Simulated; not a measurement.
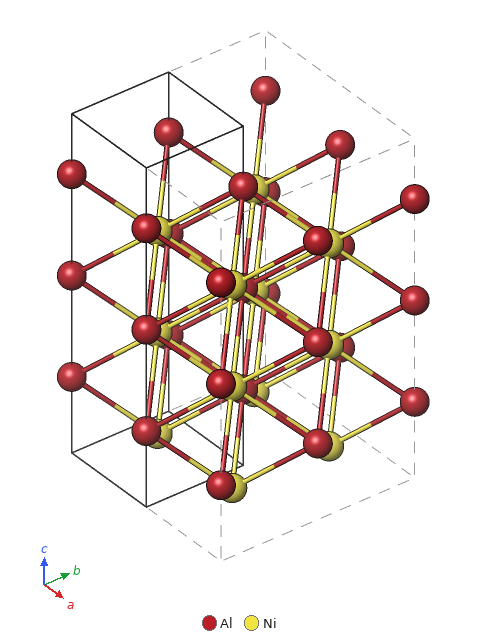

The structure above is drawn in ball-and-stick style and viewed from a general direction. A block of 2×2×1 cells is shown, with one conventional unit cell in solid outline.

AlNi, space group P4mm (No. 99), a = 2.89 Å, b = 2.89 Å, c = 9.68 Å, α = 90.00°, β = 90.00°, γ = 90.00°.

Calculation details: DFT PBE, scalar-relativistic, plane waves, PAW; a basis cut at 420 eV, k-points about 0.11 Å⁻¹ apart, Gaussian smearing of 0.15 eV, no spin polarisation (a spin-restricted run, not always the ground state).

> Metal or not?

No gap: in this calculation bands cross the Fermi level.

> What is the computed pressure?

The computed pressure is -6.6 GPa (stretched: it would shrink). The stress isn't hydrostatic: its largest component is 8.4 GPa in size.

The model was built from a structure as deposited in the Crystallography Open Database. The crystal was then opened or pressed together across a cut. It went into a calculation with the program.

At this level of theory the run's own cell isn't at rest (stretched, at -7 GPa and forces up to 1.1 eV/Å), so its distances can differ from those at equilibrium, the more so the softer the solid.

Time and hardware: a run of the PBE single point behind this (6 atoms in its input) needed 40 s on 2 threads of Arm Neoverse V2, with a peak memory of 0.75 GiB. The command was `dft run input.yaml --threads 2 --pin off --max-ram 5120MiB --backend cpu --events-out ev --progress --plain --runs-dir out`. The host was shared with other jobs. The program was a development build.
